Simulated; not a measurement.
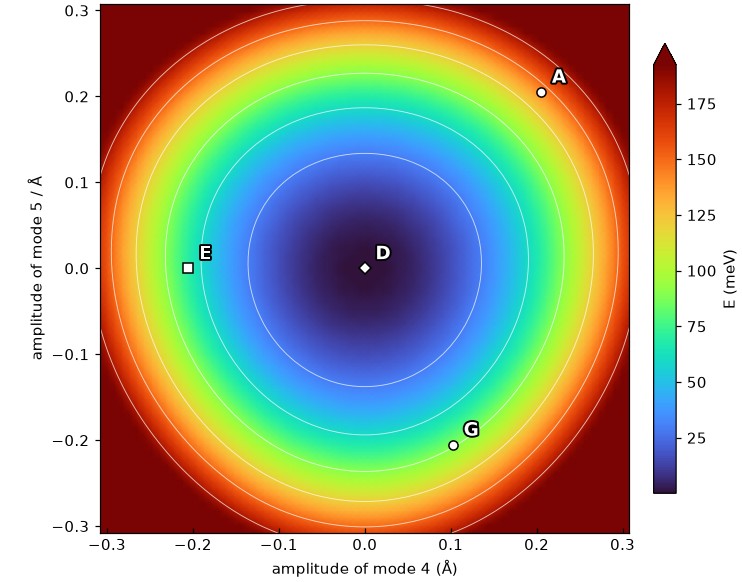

GaAs (P6_3mc, No. 186; 4 atoms in the cell). The energy is mapped over two normal modes frozen in (zone-centre modes of the 4-atom cell of this scan). The first coordinate is: amplitude of mode 4 (56 cm⁻¹), largest displacement; the second: amplitude of mode 5 (56 cm⁻¹), largest displacement. Nothing is relaxed (the cell and all other modes fixed). The scan uses a 7 × 7 grid; 28 points were computed and 21 follow by symmetry. Points are written as (first, second). Energies are in meV per cell, from the lowest grid point. Method: DFT PBE, scalar-relativistic, plane waves, PAW. Settings: cutoff 420 eV, k-mesh 9×9×6 in the order of the run's cell vectors, gaussian smearing 0.03 eV, no spin polarisation.

Drawn: a smooth colour map with a few white contour lines, one colour for all values above the top of the scale, lettered points. Between grid points the surface is interpolated.

**What kind of point is each of A, D, E, G: minimum, saddle, maximum or slope?**

A: on a slope; D: minimum; E: on a slope; G: on a slope. (In these two coordinates alone; a stationary point may lie a little off the grid point.)

**Rank the lettered points by energy, lowest first.**

D (0 meV), E (70 meV), G (88 meV), A (141 meV).

PAW datasets: the set soft_1.

Run time: the run behind this (4 atoms in its input) took 9.3 min of wall time on one thread of Intel Xeon 6975P-C (Granite Rapids). The command was `dft run input.yaml --threads 1 --pin off --max-ram 2048MiB --backend cpu --events-out ev --progress --plain --runs-dir out`. The host was shared with other jobs. The program was a development build.
